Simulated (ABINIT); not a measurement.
Consider PbSe.

Input file:

```
# Pseudopotentials
pp_dirpath "./"
pseudos "Pb.GGA_PBE-JTH.xml, Se.GGA_PBE-JTH.xml"

# Structure
acell 4.3288455593 4.3288455593 4.4149809945 Angstrom
rprim
     0.0141407216     0.7070360811     0.7070360811
     0.7070360811     0.0141407216     0.7070360811
     0.7071067812     0.7071067812     0.0000000000
ntypat 2
znucl 82 34
natom 2
typat 1 2
xred
     0.0000000000     0.0000000000     0.0000000000
     0.5000000000     0.5000000000     0.5000000000
chkprim 0
chksymtnons 0
tolsym 1.0e-6

# Plane-wave basis
ecut 22.0
pawecutdg 44.0
pawxcdev 0

# k points
kptopt 1
ngkpt 8 8 8
nshiftk 1
shiftk 0.0 0.0 0.0

# Exchange and correlation
ixc 11

# Bands and occupations
nband 14
occopt 3
tsmear 0.05 eV

# SCF cycle
nstep 100
tolvrs 1.0e-9

# Output
iomode 3
prtwf 0
prteig 0
prtebands 0
prtden 1
prtvha 1
prtvclmb 1
prtpot 1
```

Launched as:

```sh
abinit run.abi > log 2>&1
```

Below, planes, directions and counts refer to the conventional cell (a = 4.24 Å, b = 4.41 Å, c = 6.12 Å, α = 90.00°, β = 90.00°, γ = 90.00°).

Space group Immm; computed pressure about 2 GPa in this cell.

The calculation used Kohn-Sham DFT of a periodic cell, PBE, JTH PAW PBE v2.0 in ABINIT.

Q: Predict the valence pseudo-density between the atoms.

A: Pb–Se (3.06 Å): ρ at the midpoint is about 0.21 e/Å³.

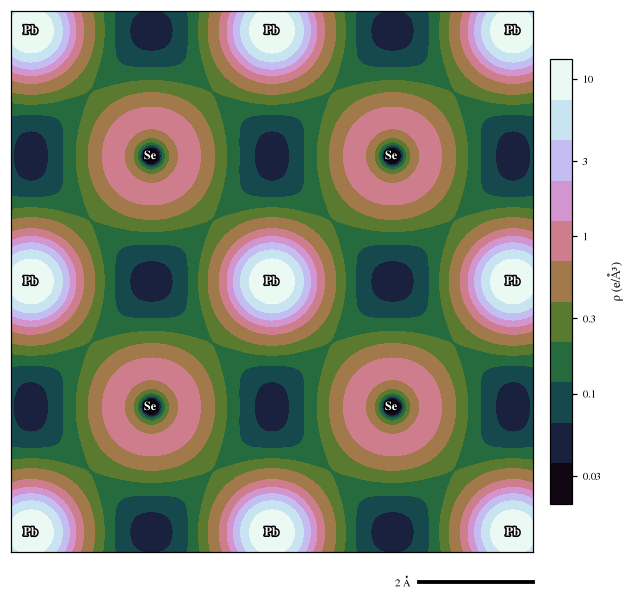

Computed valence pseudo-density on the (001) plane of the conventional cell. 

The density is the valence pseudo-density of a PAW calculation; it isn't the true density close to the nuclei.

Run time: the PBE single point behind this (2 atoms in its input) took 1.8 min on one thread of Arm Neoverse V2. The host was shared with other jobs.
